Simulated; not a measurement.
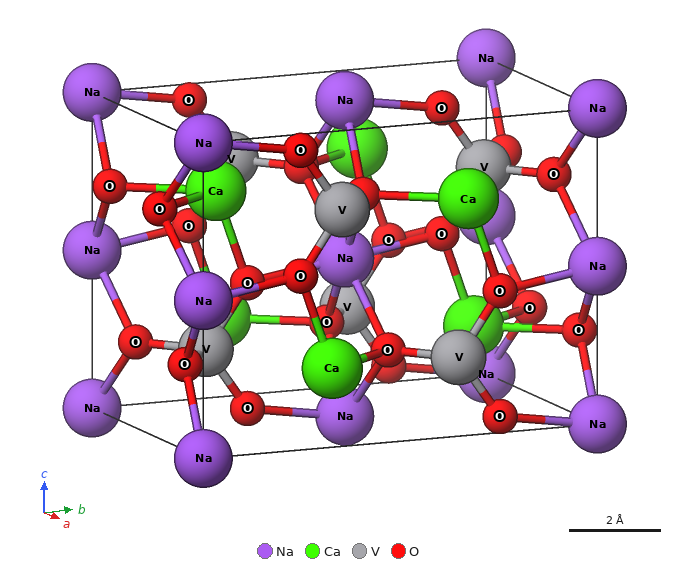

The structure above is drawn in ball-and-stick style and viewed slightly off an axis. The box is the conventional unit cell; atoms on or close to its faces, edges and corners are drawn wherever they repeat.

The composition is NaCaVO4.

> What does the coordination shell of V look like?

Four O in a tetrahedral arrangement at about 1.7 Å.

> Is the bonded network molecular, chain-like, layered or three-dimensional?

With all bonds counted the structure is a three-dimensional framework. Leaving out the bonds to Ca and Na, what remains is separate VO4 groups.

Its origin is a structure listed in the Materials Project. Earlier steps of the study may have refined or changed the cell and positions. It was run through an electronic-structure code as a DFT input.

At this level of theory the cell isn't at rest (stretched, at -6 GPa and force components up to 0.9 eV/Å), so its distances can differ from those at equilibrium, the more so the softer the solid.

The run behind this (14 atoms in its input) took 21 s of wall time on one thread of AMD EPYC 9R45 (Zen 5). Launch command: `dft run input.yaml --threads 1 --pin off --max-ram 2560MiB --backend cpu --events-out ev --progress --plain --runs-dir out`. The host was shared with other jobs. The program was a development build.
